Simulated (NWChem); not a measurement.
# C4H6 (cyclobutene): SVWN5/LANL2DZ

Aim: the vertical ionisation energy of C4H6 (cyclobutene) at SVWN5/LANL2DZ, from 2 runs. 

The calculation is run with NWChem 7.3.0.

2 further runs of the same task are left out: 1 that didn't finish, 1 set aside as unsound or not needed.

**Experimental background.**

NIST CCCBDB quotes, for the gas: dipole moment 0.13 D.

How close the calculation comes is told below.

## (1) The structure to begin with

C4H6 has 10 atoms, charge 0, and is taken as a singlet. As SMILES, `C1=CCC1`. Geometry: relaxed at PBE0-D4/def2-TZVP.

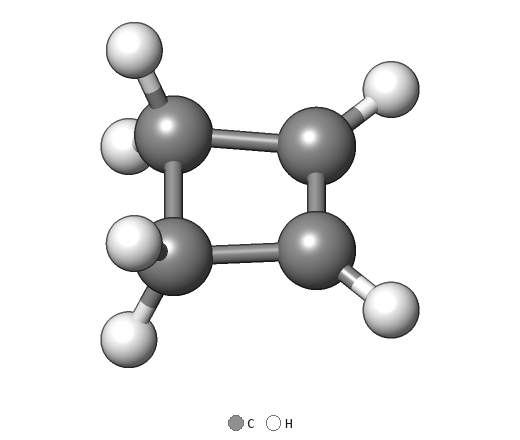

The structure, seen from a chosen angle (carbon grey, hydrogen white).

## (2) A single-point energy at SVWN5/LANL2DZ

test.xyz reads:

```xyz
10
C4H6 energy
C     -0.330000     1.010500    -0.386400
C     -1.095000     0.121800     0.249600
C      0.015700    -0.884200     0.415100
C      0.909300     0.154000    -0.327900
H     -0.516400     1.994800    -0.800900
H     -2.137500     0.111500     0.547000
H     -0.118800    -1.833400    -0.110700
H      0.317500    -1.095900     1.444600
H      1.737300     0.553600     0.264000
H      1.301000    -0.184000    -1.291300
```

test.nw reads:

```
start test
title "C4H6 energy"
memory stack 880 mb heap 220 mb global 1100 mb
charge 0

geometry units angstrom noautosym nocenter noautoz
   load format xyz test.xyz
end

basis spherical bse
   * library LANL2DZ
end

dft
   xc slater vwn_5
   grid fine
   convergence energy 1e-08
   iterations 100
   mulliken
   noprint "final vectors analysis"
end

task dft
```

Run with:

```console
nwchem test.nw > test.out
```

What it wrote:

```text
[...]
          Wavefunction type:  closed shell.
          No. of atoms     :    10
          No. of electrons :    30
[...]
          Charge           :     0
          Spin multiplicity:     1
[...]
          AO basis - number of functions:    48
[...]
              XC Information
              --------------
                        Slater Exchange Functional  1.000 local
                      VWN V Correlation Functional  1.000 local
[...]
 d= 0,ls=0.0,diis     1   -154.4414037197 -2.68D+02  1.19D-02  4.10D-01     0.9
[...]
 d= 0,ls=0.0,diis     8   -154.4724473760 -5.80D-11  1.93D-07  1.02D-10     3.7
         Total DFT energy =     -154.472447376017
      One electron energy =     -433.359776167438
           Coulomb energy =      187.610500114994
    Exchange-Corr. energy =      -22.418115316731
 Nuclear repulsion energy =      113.694943993158
[...]
      Total Density - Mulliken Population Analysis
     ---------------------------------------------
    Atom       Charge   Shell Charges
 -----------   ------   -------------------------------------------------------
    1 C    6     6.24   2.00  0.74  0.47  2.60  0.43
    2 C    6     6.24   2.00  0.74  0.47  2.60  0.43
    3 C    6     6.50   2.00  0.71  0.61  2.70  0.48
    4 C    6     6.50   2.00  0.71  0.61  2.70  0.48
    5 H    1     0.74   0.50  0.25
    6 H    1     0.74   0.50  0.25
    7 H    1     0.76   0.49  0.26
    8 H    1     0.76   0.49  0.26
    9 H    1     0.76   0.49  0.26
   10 H    1     0.76   0.49  0.26
[...]
```

Wall time 4.5 s (1 thread of Intel Xeon 6975P-C (Granite Rapids), shared host); peak memory 0.11 GiB.

## (3) The doublet cation, same level

run.nw reads:

```
start run
title "C4H6"
memory 2200 mb
charge 1

geometry noautosym nocenter noautoz
  C     -0.330000     1.010500    -0.386400
  C     -1.095000     0.121800     0.249600
  C      0.015700    -0.884200     0.415100
  C      0.909300     0.154000    -0.327900
  H     -0.516400     1.994800    -0.800900
  H     -2.137500     0.111500     0.547000
  H     -0.118800    -1.833400    -0.110700
  H      0.317500    -1.095900     1.444600
  H      1.737300     0.553600     0.264000
  H      1.301000    -0.184000    -1.291300
end

basis spherical bse
  * library LANL2DZ
end

dft
  xc slater vwn_5
  mult 2
  grid fine
  convergence energy 1e-08
  maxiter 100
  mulliken
  print low
end

task dft energy
```

Run with:

```console
nwchem run.nw > run.out
```

What it wrote:

```text
[...]
 d= 0,ls=0.0,diis     1   -154.0588867553 -2.68D+02  1.02D-02  1.90D-01     1.0
[...]
 d= 0,ls=0.5,diis    20   -154.1206663301 -6.49D-09  1.76D-07  2.10D-09    10.9
[...]
         Total DFT energy =     -154.120666333748
      One electron energy =     -425.456991131393
           Coulomb energy =      179.747094733016
    Exchange-Corr. energy =      -22.105713928529
 Nuclear repulsion energy =      113.694943993158
[...]
      Total Density - Mulliken Population Analysis
     ---------------------------------------------
    Atom       Charge   Shell Charges
 -----------   ------   -------------------------------------------------------
    1 C    6     6.03   2.00  0.79  0.53  2.49  0.22
    2 C    6     6.03   2.00  0.79  0.53  2.49  0.22
    3 C    6     6.51   2.00  0.72  0.65  2.72  0.42
    4 C    6     6.51   2.00  0.72  0.65  2.72  0.42
    5 H    1     0.66   0.48  0.18
    6 H    1     0.66   0.48  0.18
    7 H    1     0.65   0.47  0.18
    8 H    1     0.65   0.47  0.18
    9 H    1     0.65   0.47  0.18
   10 H    1     0.65   0.47  0.18
[...]
      <S2> =      0.7512 (Exact =     0.7500)
[...]
```

It took 12 s on 1 thread of Intel Xeon 6975P-C (Granite Rapids), shared host; peak memory 0.11 GiB.

## (4) Summary of results

Level: SVWN5/LANL2DZ.

```
                                          quantity          value
                        singlet C4H6: total energy  -154.47245 Eh
                       singlet C4H6: dipole moment         0.38 D
                      doublet cation: total energy  -154.12067 Eh
                              doublet cation: ⟨S²⟩          0.751
vertical ionisation energy (to the doublet cation)       9.572 eV
```

**Reading.** Removing an electron at fixed nuclei costs 9.57 eV (221 kcal/mol). At SVWN5/LANL2DZ: The measured dipole moment is 0.13 D (NIST CCCBDB); the computed value is 0.25 D (192 %) too high. Mulliken charges (doublet cation) run from -0.51 on C3 to +0.35 on H7.
